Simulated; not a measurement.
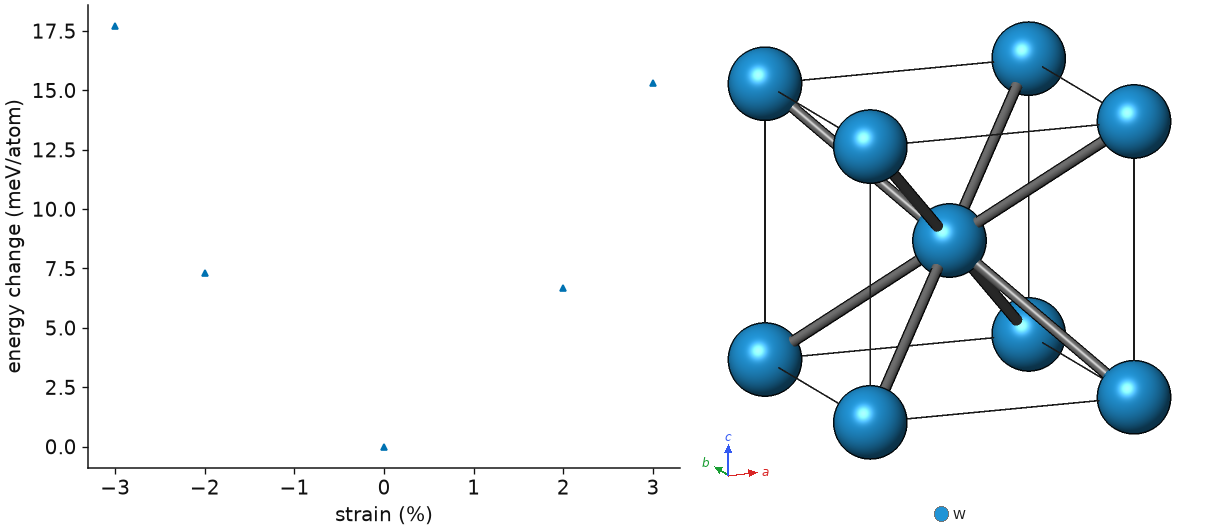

Plotted: energy change against strain for W, space group Im-3m (No. 229). The cell is drawn beside the plot.

Cell as given: a = 3.184 Å, b = 3.184 Å, c = 3.184 Å, α = 90.00°, β = 90.00°, γ = 90.00°; 2 atoms.

Computed with an electronic-structure code: energy, stress and cell of a relaxed crystal along a series of strains, atoms and what the cell freedom names relaxed within the symmetry; plane waves with PAW datasets, Γ-centred k mesh; energies extrapolated to zero smearing. Level: PBE, no spin polarisation.

```json
{"setting": "wave cutoff", "value": "420 eV"}
{"setting": "k mesh", "value": "16×16×16"}
{"setting": "occupations", "value": "Gaussian"}
{"setting": "smearing width", "value": "0.1 eV"}
{"setting": "strain kind", "value": "uniaxial along a"}
{"setting": "cell freedom", "value": "lengths b and c free, angles held"}
```

The points at strain −1 % and 1 % are left out of the plot. What values does the calculation give there?

```csv
strain (%),energy change (meV/atom)
-1,1.71
1,1.63
```

Wall time of the runs with 2 atoms in the input: PBE single point, 2 s; PBE cell relaxation (6 runs), 23 to 28 s each. They ran on one thread of Intel Xeon 6975P-C (Granite Rapids). This isn't a like-for-like benchmark. The hosts were shared, so the times are rough. The program was a development build.
